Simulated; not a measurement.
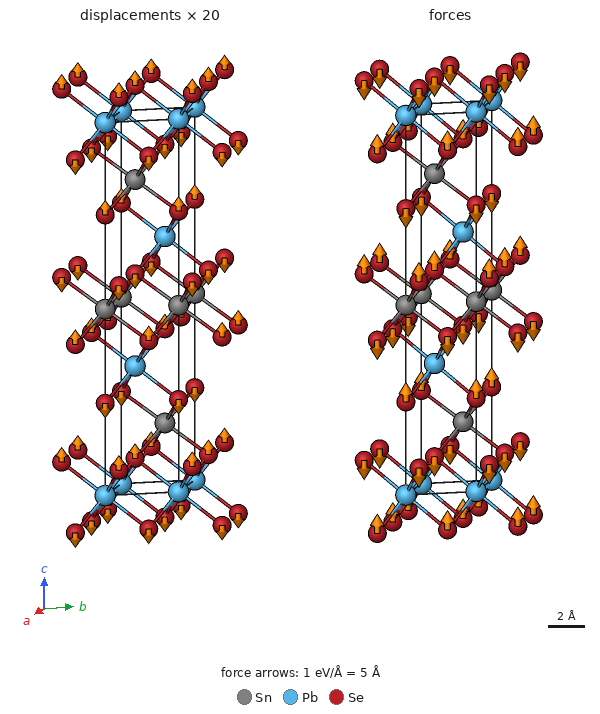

Left: a symmetric starting cell of SnPbSe$_{2}$, with orange arrows for the displacements applied to it (without the part that the change of the cell carries along). Right: the displaced structure with the computed forces. Besides, the cell is strained by +1.8 % along c and −4.2 % across it (volume −6.6 %). Style: ball-and-stick. Shown: the conventional cell (3 times the calculation's cell), slightly off an axis. Lengths and directions refer to the drawn axes.

These are results of DFT PBE, scalar-relativistic, plane waves, PAW, not measurements. Set-up: plane-wave cutoff 420 eV; k-point mesh 12 × 12 × 12; occupations gaussian; smearing width 0.1 eV; no spin polarisation.

### How do the forces relate to the distortion?

The Se atoms are displaced by 0.04 Å relative to the cell. No relaxation follows. The starting cell wasn't computed here and needn't be at equilibrium, so pressure and forces aren't due to the change alone. Near-neighbour distances before and after: Se–Sn 3.020 → 2.927 Å, Pb–Se 3.082 → 3.045 Å. The space group stays R-3m (No. 166). The pressure is 4.8 GPa (not all of it need come from the change, since the unchanged cell can be under pressure at this level too). The principal stresses (compression positive) are 3.5 GPa along c and 5.5 GPa across it. The largest forces, 0.23 eV/Å, act on 2 Se atoms of the calculation's cell. The forces point straight back along the displacements (cosine −1.00).

Cost: the PBE single point behind this (4 atoms in its input) took 38 s of wall time on one thread (processor not recorded). Launch command: `dft run input.yaml --threads 1 --pin off --max-ram 1331MiB --backend cpu --events-out ev --progress --plain --runs-dir out`. The program was a development build.
